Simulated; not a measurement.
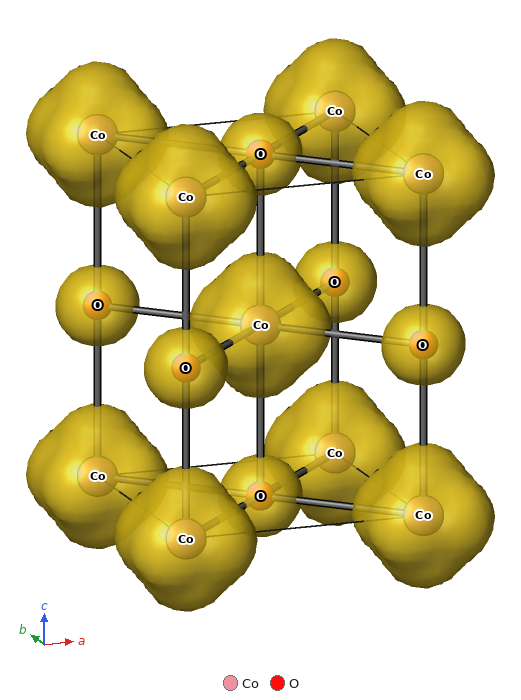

The picture shows: CoO. Isosurfaces of the spin density (up minus down) at +0.2 (yellow) and −0.2 e/Å³ (cyan), seen slightly off an axis. Sticks mark near contacts.

Space group I4/mmm; spin-polarised.

Computed with Kohn-Sham DFT of a periodic cell, PBE, built-in PAW.

In a PAW calculation such maps are meaningful between the atoms, not at the nuclei.

```yaml
crystal:
  lattice:
    - [3.01600, 0.00000, 0.00000]
    - [0.00000, 3.01600, 0.00000]
    - [0.00000, 0.00000, 4.21450]
  atoms:
    - { symbol: Co, position: [0.00000, 0.00000, 0.00000] }
    - { symbol: Co, position: [0.50000, 0.50000, 0.50000] }
    - { symbol: O, position: [0.00000, 0.00000, 0.50000] }
    - { symbol: O, position: [0.50000, 0.50000, 0.00000] }
```

> Describe the spin distribution.

The largest spin moments sit on Co: +2.5 μB (×2) in one cell of 4 atoms, with smaller moments on other sites: O (up to +0.32 μB): parallel moments (a ferromagnetic arrangement) in this solution. The cell of the calculation (2 atoms) carries 2.9 μB of net spin moment. Only one sign reaches the isovalue.

The PBE single point behind this (2 atoms in its input) took 7.8 s of wall time on 2 threads of Arm Neoverse V1, with a peak memory of 0.38 GiB. Launch command: `dft run input.yaml --threads 2 --pin off --max-ram 5632MiB --backend cpu --events-out ev --progress --plain --runs-dir out`. The host was shared with other jobs. The program was a development build.
